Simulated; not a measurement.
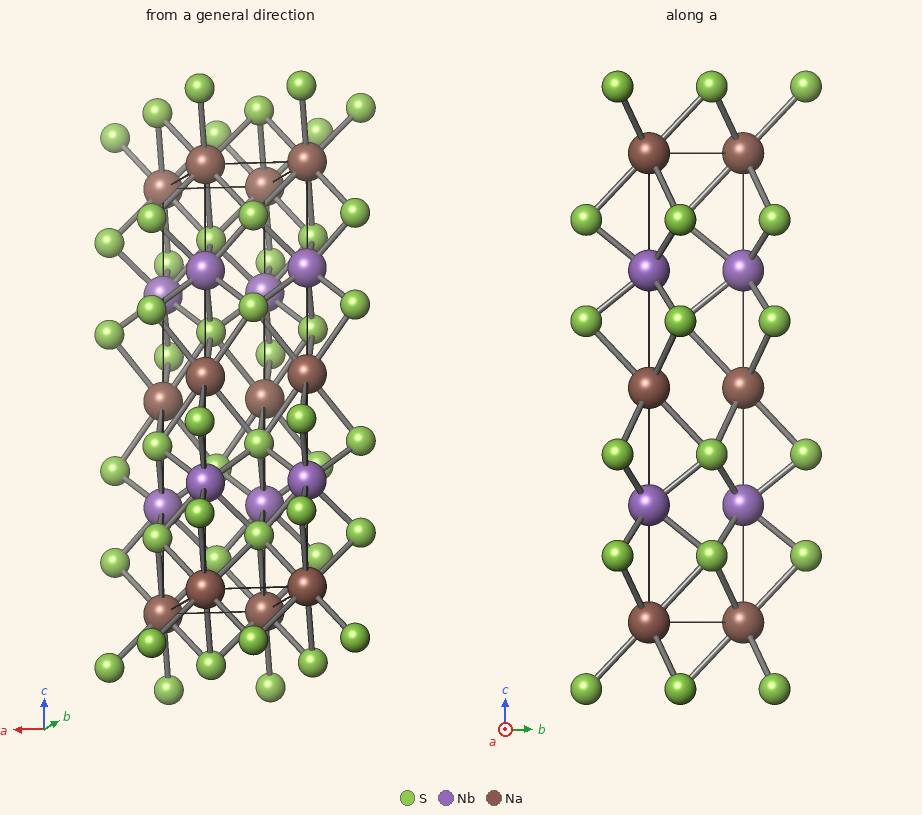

The structure above is drawn in ball-and-stick style and viewed from a general direction and along the a axis. The conventional unit cell is drawn as a box. Some atoms of the next cells are drawn as well.

The cell measures a = 3.366 Å, b = 3.366 Å, c = 14.520 Å, α = 90.00°, β = 90.00°, γ = 120.00°.

Bonds shown: Na–S up to 3.52 Å, Nb–S up to 3.15 Å (cut-off distances).

The composition is NaNbS2.

Question: Which space group does it belong to?

Answer: P6_3/mmc (No. 194), with S on 4f, Nb on 2b and Na on 2a.

Question: What lies around Nb?

Answer: Each Nb has six S in a trigonal prismatic arrangement at about 2.5 Å. Not all metal-metal contacts are counted.

Question: What lies around Na?

Answer: Each Na has six S at about 2.8 Å. Not all metal-metal contacts are counted.

Question: Does the bonding give isolated units, chains, sheets or a framework?

Answer: With all bonds counted the structure is a three-dimensional framework. Leaving out the bonds to Na, what remains is NbS2 layers parallel to (001).

It goes back to a structure as deposited in the Crystallography Open Database. Earlier steps of the study may have refined or changed the cell and positions. A calculation with the program used it as input.

Cost: the run behind this (8 atoms in its input) took 6.8 s of wall time on 2 threads (processor not recorded). The program was a development build.
